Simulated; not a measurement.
Ti$_{2}$CN. A set of calculations on one system.

Space group R-3m. The cell comes from a database of computed structures, not from a measurement.

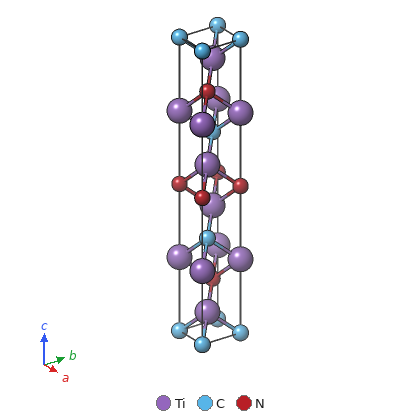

The conventional cell.

```xyz
12
Lattice="3.0272 0.0000 0.0000 -1.5136 2.6217 0.0000 0.0000 0.0000 14.8666" Properties=species:S:1:pos:R:3 pbc="T T T"
Ti    1.5136    0.8739    1.2275
Ti    0.0000    1.7478    6.1830
Ti    0.0000    0.0000   11.1385
Ti    0.0000    0.0000    3.7281
Ti    1.5136    0.8739    8.6836
Ti    0.0000    1.7478   13.6391
C     0.0000    0.0000    0.0000
C     1.5136    0.8739    4.9555
C     0.0000    1.7478    9.9111
N     0.0000    1.7478    2.4778
N     0.0000    0.0000    7.4333
N     1.5136    0.8739   12.3888
```

Method: DFT PBE, scalar-relativistic, plane waves, PAW.

Core electrons are frozen (PAW), so the maps are meaningful between the atoms, not at the nuclei.

## 1. Bonding charge

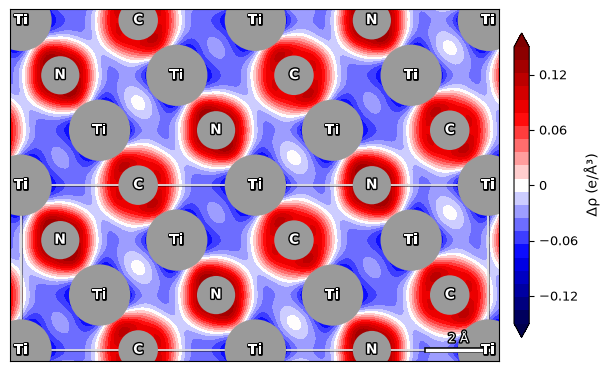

Bonding charge density, ρ(crystal) − Σ ρ(neutral atoms): a map on the (110) plane of the conventional cell, with grey discs over the atomic cores. Cores are masked to 1.0 Å (Ti), 0.6 Å (C) and 0.6 Å (N).

Question: Read the map: where is density gained and where lost?

Answer: C–Ti (2.14 Å): Δρ is +0.07 e/Å³ at the midpoint (close to a masked core, so read it with care).
N–Ti (2.15 Å): Δρ is +0.05 e/Å³ at the midpoint (close to a masked core, so read it with care).
Ti–Ti (3.01 Å): Δρ is about zero at the midpoint.
Over the whole cell, outside the masked cores, the largest gain lies at the edge of the masked core of N, and the largest loss lies at the edge of the masked core of Ti.
In all about 0.24 e an atom is rearranged against the free atoms.
Bader charges: Ti +1.74, C −1.80 and N −1.68 e.

## 2. One group of states

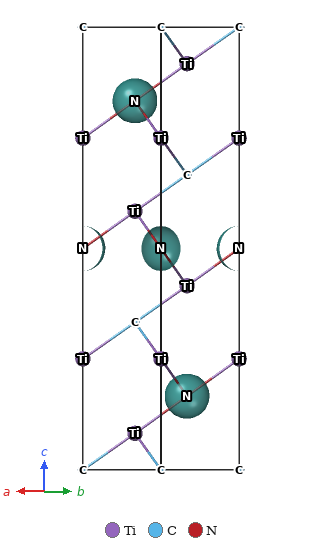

*Density of the Kohn–Sham states from −15.8 to −14.6 eV about the Fermi level (a separate group of bands (semicore or deep states)), scaled to one electron a cell: teal surface at 0.15 1/Å³, in the conventional cell seen along [110].*

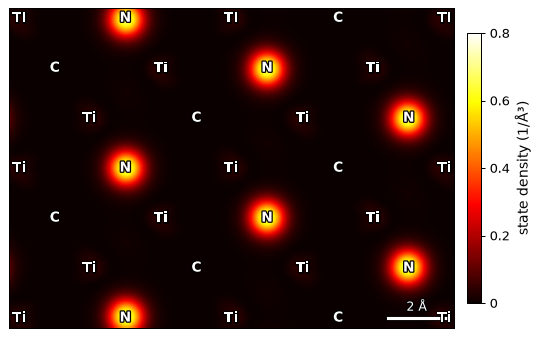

The same field as a map on the (110) plane of the conventional cell.

Question: Which atoms and orbitals make up these states?

Answer: Löwdin projections on the PAW files' atomic orbitals give N 2s (70 %), Ti 4s (15 %) and Ti 3d (10 %). In space (atomic cells sized by Bader volumes) the density divides as N about 90 %, Ti about 10 % and C little. It nearly vanishes midway along the shortest C–Ti contact. The group holds 2 electrons when full, in the cell of the calculation (4 atoms). Little of the density lies between the atoms' surroundings.

## 3. Moving an atom

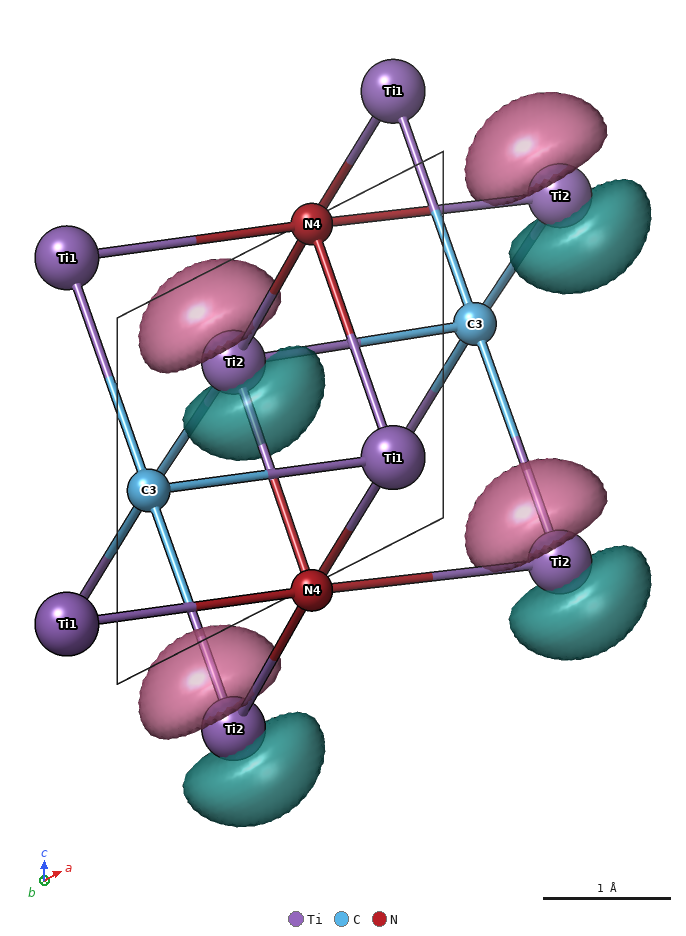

Ti$_{2}$CN: one atom of the 4-atom cell (and its periodic copies) was moved a little. Density after less density before, teal at +0.3 and pink at −0.3 e/Å³, seen along the b axis; cell a = 5.25 Å, b = 5.25 Å, c = 5.25 Å, α = 33.48°, β = 33.48°, γ = 33.48°. The lobes lie largely inside the PAW sphere, where the density is a smoothed one.

Question: Which atom moved, and which way?

Answer: Ti2 moved towards the teal lobe, down and to the right in the picture. In the run the shift was 0.05 Å along [1 1 −2] in the axes of the cell drawn.

Question: How much does the computed force on the atom change?

Answer: The force on it changes by 0.48 eV/Å along the move, against it: a stiffness of about 9.5 eV/Å² for this sublattice shift.

## 4. Change of volume

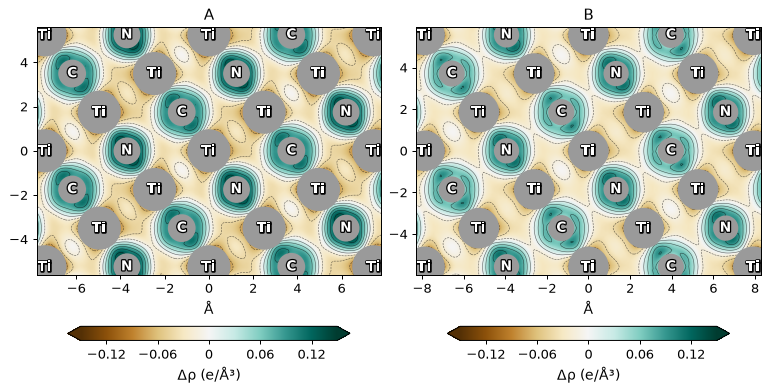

Ti$_{2}$CN: deformation density on the (110) plane of the conventional cell at two volumes, with the same fractional coordinates and one colour scale. Grey discs cover the cores.

Question: Which panel is the larger cell, by how much, and what changes?

Answer: B is the larger cell: B has 120 % of the volume of A.
The pressure is 1 GPa in A and −33 GPa in B.
Bader charges in A: Ti +1.74, C −1.80 and N −1.68 e; in B: Ti +1.77, C −1.83 and N −1.70 e.
The rearranged charge is 0.24 e an atom in A and 0.23 e in B.

## 5. Putting it together

The two pressures give a mean stiffness −ΔP/Δln V of about 184 GPa over this range, with the atoms held at their fractional positions.

Run times: 31 s (base cell), 4.4 s (state densities), 44 s (moved atom) and 27 s (scaled cell), on 1 thread of Intel(R) Xeon(R) 6975P-C (Granite Rapids), on a shared host.
